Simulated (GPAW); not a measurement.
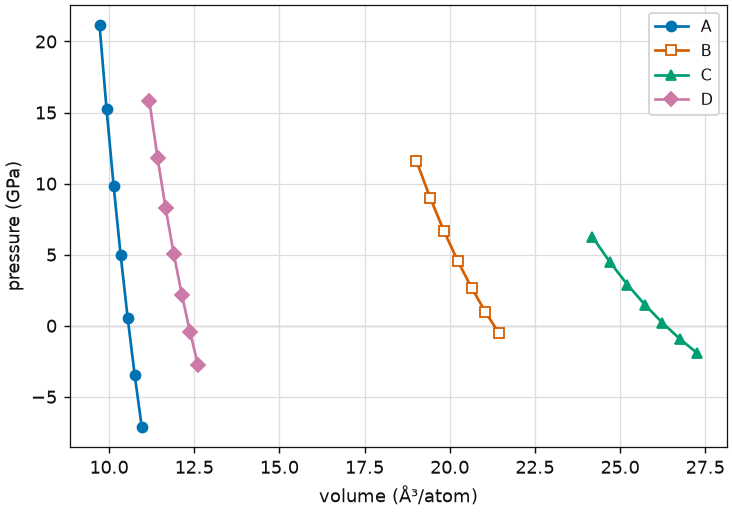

The figure shows the pressure against volume, with one curve for each compound, for GaP, InP, SiC and ZnO (all in space group P6_3mc (No. 186)). The labels are replaced by letters.

Method: PAW DFT in plane waves, on a grid or in atomic orbitals, no spin polarisation; energies at scaled volumes of the given cell, shape and fractions fixed, counted from the fit's minimum, third-order Birch-Murnaghan fit (GPAW 26.7.0). Level: PBE.

- occupations: Fermi–Dirac
- smearing width: 0.05 eV
- potentials: PAW data sets made by gpaw setup for the functional

Which letter stands for which compound?

Answer. A: SiC; B: GaP; C: InP; D: ZnO.

Note: coarse k mesh (ZnO); the atomic fractions, and in a volume scan the shape, are frozen while scaling, which makes layered, chain and framework solids too stiff.

Cost: 4 timed runs behind this (PBE equation of state; inputs of 4 atoms) needed 71 s to 3.8 min of wall time each, on one thread of Intel Xeon 6975P-C (Granite Rapids) or Intel Xeon Platinum 8259CL (Skylake/Cascade Lake). The hosts were shared with other jobs, which can slow a run.
